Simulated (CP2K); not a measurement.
## Al2O3: 6 runs along one coordinate

System: Al2O3 (P-3m1, 5 atoms in the cell).
Method: Kohn-Sham DFT of a periodic cell, PBE, GTH-PBE with UZH-TZVP basis, no spin polarisation (CP2K 2026.2).

The 6 runs differ only in the geometry, by an even scaling of the cell at fixed fractional positions. The structure derives from a Materials Project entry.

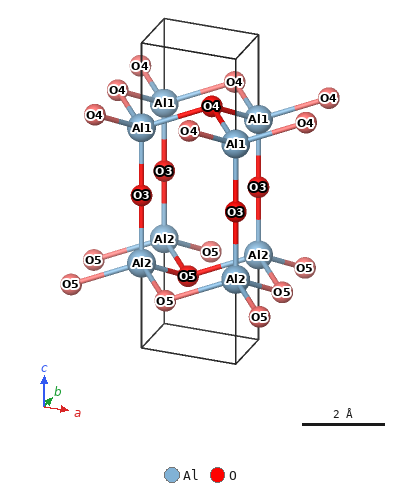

Figure 1. The structure of run 4 (ball-and-stick view of the cell of the calculation, seen slightly off an axis; neighbours outside the cell are drawn fainter; atoms are numbered from 1 in the order of the input).

## Input of run 4
```
&GLOBAL
  PROJECT al2o3_eos
  RUN_TYPE ENERGY_FORCE
  PRINT_LEVEL LOW
&END GLOBAL
&FORCE_EVAL
  METHOD QS
  STRESS_TENSOR ANALYTICAL
  &DFT
    BASIS_SET_FILE_NAME BASIS_MOLOPT_UZH
    POTENTIAL_FILE_NAME POTENTIAL_UZH
    WFN_RESTART_FILE_NAME previous-RESTART.kp
    &MGRID
      CUTOFF 600
      REL_CUTOFF 60
      NGRIDS 5
    &END MGRID
    &QS
      METHOD GPW
      EPS_DEFAULT 1.0E-10
    &END QS
    &KPOINTS
      SCHEME MONKHORST-PACK 10 10 4
      GAMMA_CENTERED T
      SYMMETRY T
      SYMMETRY_BACKEND SPGLIB
    &END KPOINTS
    &SCF
      SCF_GUESS RESTART
      EPS_SCF 1.0E-6
      MAX_SCF 100
      ADDED_MOS 16
      CHOLESKY OFF
      EPS_EIGVAL 1.0E-7
      &DIAGONALIZATION ON
        ALGORITHM STANDARD
      &END DIAGONALIZATION
      &MIXING ON
        METHOD BROYDEN_MIXING
        ALPHA 0.4
        BETA 1.5
        NBUFFER 8
      &END MIXING
      &SMEAR ON
        METHOD FERMI_DIRAC
        ELECTRONIC_TEMPERATURE 580.23
      &END SMEAR
    &END SCF
    &XC
      &XC_FUNCTIONAL PBE
      &END XC_FUNCTIONAL
    &END XC
    &PRINT
      &KPOINTS ON
      &END KPOINTS
      &MULLIKEN ON
      &END MULLIKEN
      &MO ON
        ENERGIES T
        OCCUPATION_NUMBERS T
        &EACH
          QS_SCF 0
        &END EACH
        ADD_LAST NUMERIC
      &END MO
    &END PRINT
  &END DFT
  &SUBSYS
    &CELL
      A 3.0374664545 0.0000000000 0.0000000000
      B -1.5187332272 2.6305231128 0.0000000000
      C 0.0000000000 0.0000000000 7.6248006165
      PERIODIC XYZ
    &END CELL
    &COORD
      SCALED
      Al  0.0000000000 0.0000000000 0.7220490000
      Al  0.0000000000 0.0000000000 0.2779510000
      O   0.0000000000 0.0000000000 0.5000000000
      O   0.6666666667 0.3333333333 0.8005460000
      O   0.3333333333 0.6666666667 0.1994540000
    &END COORD
    &KIND Al
      BASIS_SET TZVP-MOLOPT-PBE-GTH-q3
      POTENTIAL GTH-PBE-q3
    &END KIND
    &KIND O
      BASIS_SET TZVP-MOLOPT-PBE-GTH-q6
      POTENTIAL GTH-PBE-q6
    &END KIND
    &PRINT
      &ATOMIC_COORDINATES ON
      &END ATOMIC_COORDINATES
      &CELL ON
      &END CELL
    &END PRINT
  &END SUBSYS
  &PRINT
    &FORCES ON
    &END FORCES
    &STRESS_TENSOR ON
    &END STRESS_TENSOR
  &END PRINT
&END FORCE_EVAL
```

Command:
```bash
OMP_NUM_THREADS=1 mpirun -n 3 cp2k.psmp -i al2o3_eos.inp -o al2o3_eos.out
```

Lattice vectors (Å) and fractional positions of run 4:
```
   3.037466    0.000000    0.000000
  -1.518733    2.630523    0.000000
   0.000000    0.000000    7.624801
Al  0.000000  0.000000  0.722049
Al  0.000000  0.000000  0.277951
O   0.000000  0.000000  0.500000
O   0.666667  0.333333  0.800546
O   0.333333  0.666667  0.199454
```

Run 5 differs from it as follows:
```diff
-      A 3.0374664545 0.0000000000 0.0000000000
-      B -1.5187332272 2.6305231128 0.0000000000
-      C 0.0000000000 0.0000000000 7.6248006165
+      A 3.0571908153 0.0000000000 0.0000000000
+      B -1.5285954077 2.6476049103 0.0000000000
+      C 0.0000000000 0.0000000000 7.6743136961
```

## Results, with one run withheld

```tsv
run	volume per atom (Å³)	free energy per atom, from the lowest run given (meV)	pressure (GPa)	gap on the mesh (eV)
1	11.229	15.62	9.11	2.68
2	11.468	5.02	5.18	2.53
3	11.707	0.00	1.62	2.38
4	12.185	4.59	−4.50	2.11
5	12.424	?	?	?
6	12.662	25.71	−9.50	1.85
```

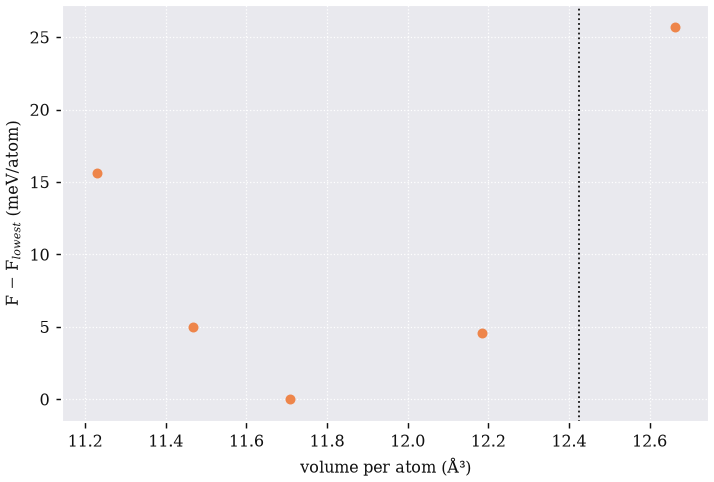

Figure 2. Free energy per atom of the runs given; the dotted line marks run 5.

What should run 5 give?

A cubic polynomial in V^(−2/3) (the Birch–Murnaghan form), fitted to the 5 runs given, misses them by under 0.01 meV per atom. With x = V^(−2/3) − 0.19259 Å⁻², it reads F = −0.59313 − 53.927 x + 3.5584e+05 x² − 86155 x³ (meV per atom). At run 5 it gives 13.31 meV per atom, and the run itself gives 13.28. The slope of the fit gives a pressure −dF/dV of −7.14 GPa there, and the run prints −7.12 GPa. The fit has its minimum at 11.825 Å³ per atom, where V d²F/dV² gives 159 GPa. Cell shape and fractional positions are held, so this is the stiffness under even scaling; the relaxed bulk modulus wasn't computed and can be far lower in a crystal of layers, chains or molecules like this one. The gap on the mesh goes, without turning, from 2.68 eV in run 1 to 1.85 eV in run 6; run 5 has 1.97 eV. These are gaps of this functional on this mesh, which can miss the band edges; they aren't the measured gap.

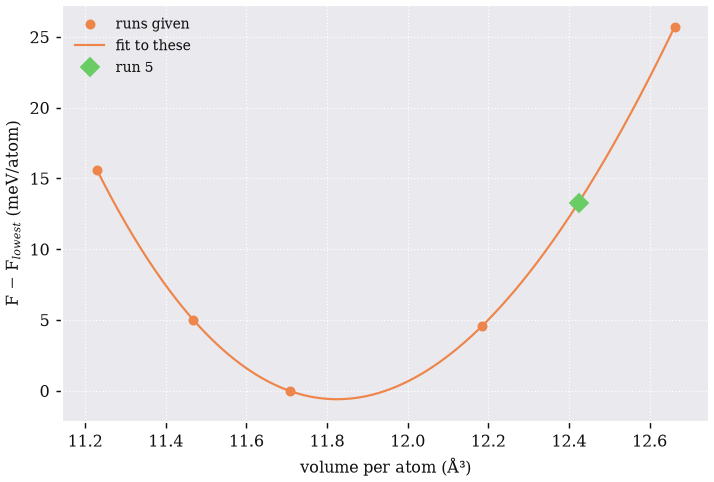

Figure 3. The fit and the withheld run.

## Some lines of the output (run 5)
```
[...]
 CELL| Volume [angstrom^3]:                                            62.117686
 CELL_REF| Volume [angstrom^3]:                                        62.117686
                        Smear method:                                FERMI_DIRAC
  Step     Update method      Time    Convergence         Total energy    Change
  Fermi energy:                                                 0.17789958680287
  Total energy:                                               -52.53417121145038
  Total energy (extrapolated to T->0):                        -52.53417121144802
 MO| E(Fermi):            0.177900 a.u.          4.840894 eV
 MO| Band gap:            0.244512 a.u.          6.653520 eV
 MO| Band gap:            0.240125 a.u.          6.534126 eV
 MO| Band gap:            0.250503 a.u.          6.816532 eV
 MO| Band gap:            0.276777 a.u.          7.531485 eV
 MO| Band gap:            0.275589 a.u.          7.499146 eV
 MO| Band gap:            0.278089 a.u.          7.567192 eV
```

Time and hardware: 6 timed runs behind this (PBE single point; inputs of 5 atoms) took 72 to 88 s of wall time each (median 81 s), on 3 MPI ranks of Arm Neoverse N1. The hosts were shared, so the times are rough.
